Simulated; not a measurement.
The structure in question:

```
Ce P
1.0
     5.89700    0.00000    0.00000
     0.00000    5.89700    0.00000
     0.00000    0.00000    5.89700
Ce P
4 4
Direct
  0.00000 0.00000 0.00000
  0.00000 0.50000 0.50000
  0.50000 0.00000 0.50000
  0.50000 0.50000 0.00000
  0.50000 0.00000 0.00000
  0.50000 0.50000 0.50000
  0.00000 0.00000 0.50000
  0.00000 0.50000 0.00000
```

Q: Work out the structure from the coordinates.

A: The structure is one of CeP. It belongs to space group Fm-3m (No. 225) and has a face-centred cubic lattice. Among the common structure types it is rock salt (NaCl type). With Z = 4, the cell contains 4 Ce, 4 P. The polyhedra are CeP6 octahedra; they share corners and edges. Ce sits among six P in an octahedral arrangement at 2.95 Å. Each P atom is coordinated by six Ce in an octahedral arrangement at 2.95 Å. The bonds build a three-dimensional framework.

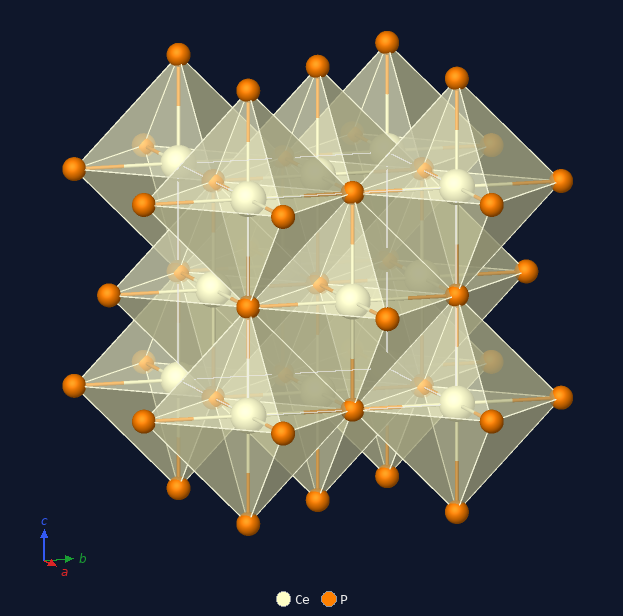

The structure above is drawn in polyhedral style and viewed slightly off an axis. The frame is the conventional unit cell; atoms at its boundary are shown with their periodic copies. Some atoms of the next cells are drawn as well.

The initial geometry was a structure as deposited in the Crystallography Open Database. Earlier steps of the study may have refined or changed the cell and positions. The program was used for an electronic-structure calculation on it.

At this level of theory the cell isn't at rest (stretched, at -4 GPa), so its distances can differ from those at equilibrium, the more so the softer the solid.

Time and hardware: the run behind this (2 atoms in its input) took 4.4 s of wall time on one thread (processor not recorded). The program was a development build.
